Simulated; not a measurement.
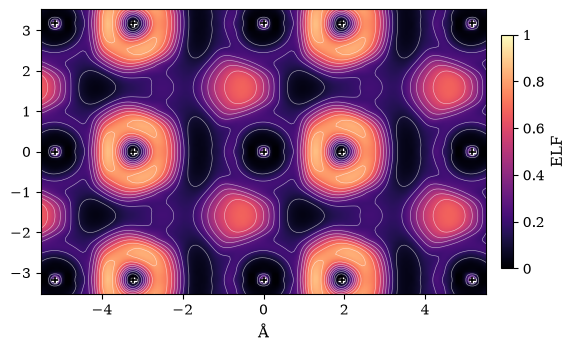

The ELF on a plane through atoms (crosses mark nuclei in the plane).

These are results of an electronic-structure code, Kohn-Sham DFT of a periodic cell, PBE, built-in PAW, not measurements.

Candidates:
A. ZrS$_{2}$, a = 3.69 Å, b = 3.69 Å, c = 6.04 Å, α = 90.00°, β = 90.00°, γ = 120.00°. Space group P-3m1; a cell that goes back to a database of computed crystals (as listed there, or changed since), not necessarily the ambient phase.
B. GaN, a = 3.18 Å, b = 3.18 Å, c = 5.17 Å, α = 90.00°, β = 90.00°, γ = 120.00°. Space group P6₃mc; computed pressure about 7 GPa in this cell.
C. Pt, a = 3.17 Å, b = 3.17 Å, c = 3.17 Å, α = 90.00°, β = 90.00°, γ = 90.00°. Space group Im-3m; a cell that goes back to a database of computed crystals (as listed there, or changed since), not necessarily the ambient phase.

Which system is this?

Candidate B: GaN on the (11̄0) plane of the conventional cell, which holds Ga and N. Ga–N (1.94 Å): the ELF peaks at about 0.85 in the valence shell of N, 0.6 Å from its nucleus, and is about 0.50 at the midpoint.

Timing: 3 timed runs behind this took 1.4 to 5.7 s of wall time each, on 1 to 2 threads of Intel Xeon at 2.3 GHz or Intel Xeon at 2.5 GHz (Skylake/Cascade Lake). The hosts were shared with other jobs. The program was a development build.
